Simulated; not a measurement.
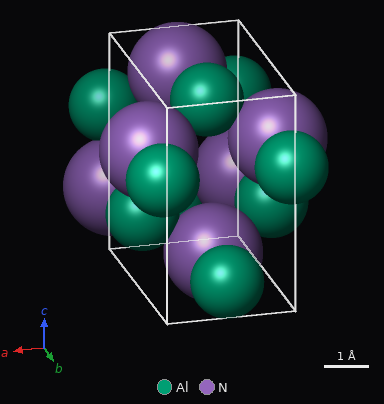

The figure gives a space-filling picture of the atoms, viewed from a general direction. The simulation cell is drawn as a box.

The calculation's input:
```yaml
crystal:
  lattice:
    - [-3.1066653462, 0.0, 0.0]
    - [0.0, 0.0, -4.9784048411]
    - [0.0, -5.3809022217, 0.0]
  atoms:
    - { symbol: Al, position: [0.5321888549, 0.998307098, 0.1666666667] }
    - { symbol: Al, position: [0.0321888549, 0.998307098, 0.6666666667] }
    - { symbol: Al, position: [-0.0321888549, 0.498307098, 0.3333333333] }
    - { symbol: Al, position: [0.4678111451, 0.498307098, 0.8333333333] }
    - { symbol: "N", position: [0.4717410124, 0.616692902, 0.1666666667] }
    - { symbol: "N", position: [-0.0282589876, 0.616692902, 0.6666666667] }
    - { symbol: "N", position: [0.0282589876, 0.116692902, 0.3333333333] }
    - { symbol: "N", position: [0.5282589876, 0.116692902, 0.8333333333] }
basis:
  ecutwfc: 500
kpoints:
  mp_grid: { grid: [8, 6, 4] }
hamiltonian:
  xc: r2scan
scf:
  occupations: { method: gaussian, width: 0.05 }
output:
  forces: true
  stress: true
  eigenvalues: true
```
Run as:
```sh
dft run input.yaml --threads 2 --pin off --max-ram 5120MiB --backend cpu --events-out ev --progress --plain --runs-dir out
```

The calculation: DFT r2SCAN, scalar-relativistic, plane waves, PAW, with a kinetic-energy cutoff of 500 eV, an 8×6×4 sampling of the Brillouin zone, Gaussian smearing of 0.05 eV, no spin polarisation.

Predict the gap.

Answer. An insulator at this level, with a gap of 4.76 eV on the k-mesh (the true edges may lie between mesh points, so the gap can be somewhat smaller).

What is the pressure at this volume?

Answer. The computed pressure is -0.2 GPa (stretched: it would shrink). The stress isn't hydrostatic: its largest component is 1.0 GPa in size.

The initial geometry was a structure as deposited in the Crystallography Open Database. The cell was then strained or its atoms displaced on purpose. The program was used for an electronic-structure calculation on it.

At this level of theory the run's own cell isn't at rest (forces up to 0.6 eV/Å), so its distances can differ from those at equilibrium, the more so the softer the solid.

Run time: the r2SCAN single point behind this (8 atoms in its input) took 7 s of wall time on 2 threads of Intel Xeon 6975P-C (Granite Rapids), with a peak memory of 0.56 GiB. The host was shared, and the program was a development build.
